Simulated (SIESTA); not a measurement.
# Energy of Rh along an even scaling of the cell

System: Rh (Fm-3m, 1 atom in the cell).
Method: Kohn-Sham DFT of a periodic cell, PBEsol, PseudoDojo 0.4 standard, converted to PSML, no spin polarisation (SIESTA 5.4.2).

The 7 runs differ only in the geometry, by an even scaling of the cell at fixed fractional positions. The structure derives from an entry of the Crystallography Open Database.

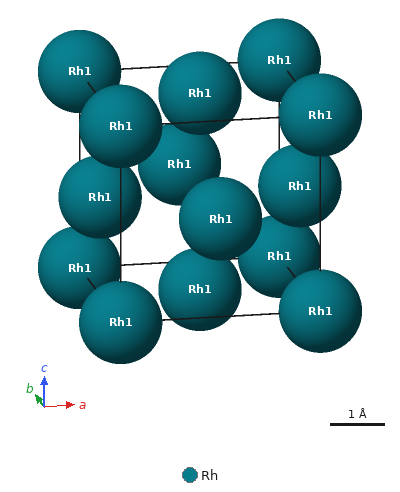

Figure 1. The structure of run 4 (spheres-only view of the cell 4 times as large as that of the calculation, set on its symmetry axes, seen slightly off an axis; atoms are numbered from 1 in the order of the input). An atom can appear more than once, as a periodic image.

### Input of run 4
```
SystemName                      Rhodium
SystemLabel                     Rh
NumberOfSpecies                 1
NumberOfAtoms                   1
%block ChemicalSpeciesLabel
  1  45 Rh
%endblock ChemicalSpeciesLabel

LatticeConstant                 1.0 Ang
%block LatticeVectors
     0.0000000000     1.8978500000     1.8978500000
     1.8978500000     0.0000000000     1.8978500000
     1.8978500000     1.8978500000     0.0000000000
%endblock LatticeVectors
AtomicCoordinatesFormat         Fractional
%block AtomicCoordinatesAndAtomicSpecies
     0.0000000000     0.0000000000     0.0000000000  1  Rh
%endblock AtomicCoordinatesAndAtomicSpecies

%block kgrid.MonkhorstPack
   12   0   0  0.0
    0  12   0  0.0
    0   0  12  0.0
%endblock kgrid.MonkhorstPack
XC.Functional                   GGA
XC.Authors                      PBEsol
PAO.BasisSize                   DZP
PAO.EnergyShift                 0.003 Ry
Mesh.Cutoff                     800 Ry
OccupationFunction              FD
ElectronicTemperature           0.05 eV
MaxSCFIterations                120
SCF.MustConverge                false
SCF.Mixer.Method                Pulay
SCF.Mixer.Weight                0.25
SCF.Mixer.History               8
SCF.DM.Tolerance                5.0e-05
SCF.H.Tolerance                 1.0e-03 eV
WriteForces                     true
Charge.Mulliken                 end
%block PAO.Basis
  Rh 5
  n=4 0 2
    2.902 0.000
  n=5 0 2
    8.361 0.000
  n=4 1 2
    3.313 0.000
  n=5 1 1
    8.361
  n=4 2 2
    5.613 0.000
%endblock PAO.Basis
```

Command:
```bash
siesta Rh.fdf > Rh.out 2>&1
```

Lattice vectors (Å) and fractional positions of run 4:
```
   0.000000    1.897850    1.897850
   1.897850    0.000000    1.897850
   1.897850    1.897850    0.000000
Rh  0.000000  0.000000  0.000000
```

Run 6 differs from it as follows:
```diff
-     0.0000000000     1.8978500000     1.8978500000
-     1.8978500000     0.0000000000     1.8978500000
-     1.8978500000     1.8978500000     0.0000000000
+     0.0000000000     1.9228245745     1.9228245745
+     1.9228245745     0.0000000000     1.9228245745
+     1.9228245745     1.9228245745     0.0000000000
```

### Results, with one run withheld

```tsv
run	volume per atom (Å³)	free energy per atom, from the lowest run given (meV)	pressure (GPa)
1	12.851	54.24	21.86
2	13.125	23.75	13.87
3	13.398	6.41	6.80
4	13.671	0.00	0.76
5	13.945	3.33	−4.50
6	14.218	?	?
7	14.492	36.08	−14.00
```

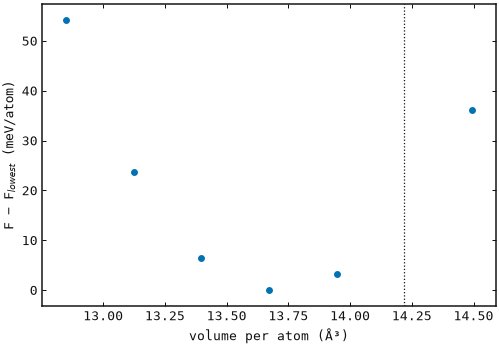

Figure 2. Free energy per atom of the runs given; the dotted line marks run 6.

What should run 6 give?

A cubic polynomial in V^(−2/3) (the Birch–Murnaghan form), fitted to the 6 runs given, misses them by at most 0.15 meV per atom. With x = V^(−2/3) − 0.17583 Å⁻², it reads F = 1.185 + 2231.4 x + 9.168e+05 x² + 2.4417e+06 x³ (meV per atom). At run 6 it gives 15.79 meV per atom, and the run itself gives 15.70. The slope of the fit gives a pressure −dF/dV of −9.64 GPa there, and the run prints −9.79 GPa. The two needn't agree exactly: the fit is approximate, and the printed stress carries an error of its own. The fit has its minimum at 13.706 Å³ per atom, where V d²F/dV² gives 288 GPa: the bulk modulus at this level, since symmetry fixes the shape and the positions.

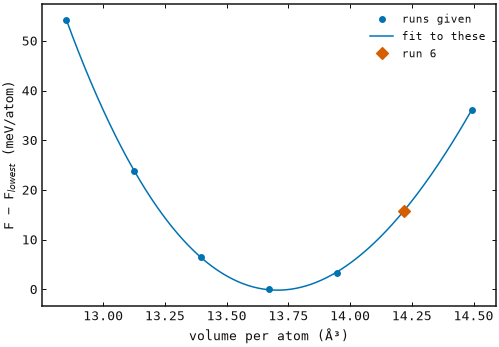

Figure 3. The fit and the withheld run.

### Some lines of the output (run 6)
```
[...]
outcell: Cell volume (Ang**3)        :     14.2183
stepf: Fermi-Dirac step function
siesta: Etot    =     -3187.700370
siesta: FreeEng =     -3187.706134
        iscf     Eharris(eV)        E_KS(eV)     FreeEng(eV)     dDmax    Ef(eV) dHmax(eV)
siesta: E_KS(eV) =            -3189.2113
siesta: E_KS - E_eggbox =     -3189.2113
siesta: Etot    =     -3189.211319
siesta: FreeEng =     -3189.220606
siesta:         Fermi =      -4.926839
siesta: Cell volume =         14.218343 Ang**3
    Orbital volume contribution        =           1.281282 eV
```

Notes: Points of doubt noted for this run: mulliken charges of long orbitals. With a small basis of atomic orbitals these values can differ much from converged plane-wave results.

Time and hardware: 7 timed runs behind this (PBEsol single point) took 26 to 35 s of wall time each (median 32 s), on one thread of Arm Neoverse V2. Launch command of the longest: `siesta < Rh.fdf > Rh.out 2>&1`. The hosts were shared, so the times are rough.
